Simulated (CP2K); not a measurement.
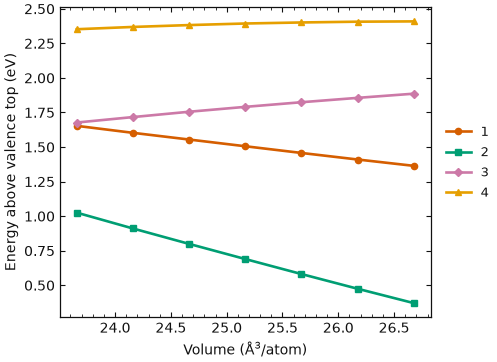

Lowest conduction level at each named k point, counted from the valence-band top at Γ. The curves are numbered.

System: zincblende InP, space group F-43m (No. 216), 2 atoms in the primitive cell. The cell is scaled uniformly. Level of theory: PBE, POTENTIAL_UZH In GTH-PBE-q13, P GTH-PBE-q5; TZVP-MOLOPT-PBE-GTH basis, no spin polarisation, no spin-orbit coupling, 8×8×8 k mesh, Fermi-Dirac smearing of 0.05 eV; code CP2K.

> Which curve belongs to which k point: K, L, X and Γ?

1 is L; 2 is Γ; 3 is X; 4 is K. Γ falls by 0.66 eV, L falls by 0.29 eV, X rises by 0.21 eV and K rises by 0.06 eV.

> Which of these conduction levels is lowest, and does that change?

The lowest is the one at Γ, over the whole range, so among these points the gap stays direct.

The basis of atomic orbitals isn't converged, which shifts gaps and empty levels. Spin-orbit coupling is left out, which matters for In. LDA, GGA and most meta-GGA functionals understate gaps.

Timing: 7 timed runs behind this (PBE single point; inputs of 2 atoms) took 46 to 72 s of wall time each (median 48 s), on one thread of Arm Neoverse V1. Launch command of the longest: `OMP_NUM_THREADS=1 cp2k.psmp -i inp_scf.inp -o inp_scf.out`. The hosts were shared, so the times are rough.
